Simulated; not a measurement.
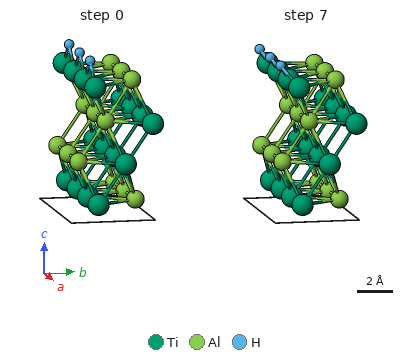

The structure of a slab of composition Ti4Al4H (cut from the P4/mmm phase) before (left) and after (right) a constrained relaxation, at one scale.

A ball-and-stick model of the 3 × 1 repeat of the cell, outlined in the plane, without the vacuum, seen slightly off an axis.

Case: H put at a bridge Ti-Ti site. The slab is the (1 0 1) face of TiAl with H on it. 4 atoms are held fixed.

All numbers below come from DFT PBEsol, scalar-relativistic, plane waves, PAW. (plane-wave cutoff 420 eV; k-point mesh 10 × 6 × 1; occupations gaussian; smearing width 0.1 eV; no spin polarisation; dipole correction; atoms relaxed in a fixed cell; force threshold 0.03 eV/Å; at most 70 steps)

Question: Describe what moved and what it gained.

Answer: The largest move is that of the H atom, 0.82 Å at 73° to the normal (−c side). Largest moves by element: H 0.82 Å, Ti 0.04 Å, Al 0.03 Å. The lattice vectors keep their values. Near-neighbour distances that change, for instance: Al–H 2.733 → 1.947 Å, Al–Al 2.801 → 2.776 Å, Al–Ti 2.816 → 2.834 Å, Al–Ti 2.821 → 2.805 Å. The energy falls by 0.190 eV per cell of the calculation in 6 accepted moves (7 points after the start). Largest force component left free by the constraints: 0.4 eV/Å at the start, 0.013 eV/Å at the end. The line search rejected the trial step at point 6 of the run, counted from 0.

Limits of the set-up: the periodic images lie only 2.8 Å apart, so the values are limited by the cell's size.

Run time: the PBEsol relaxation behind this (9 atoms in its input) needed 2 min of wall time on one thread of Intel Xeon 6975P-C (Granite Rapids), with a peak memory of 0.69 GiB. Command: `dft run input.yaml --threads 1 --pin off --max-ram 2560MiB --backend cpu --events-out ev --progress --plain --runs-dir out`. The host was shared, and the program was a development build.
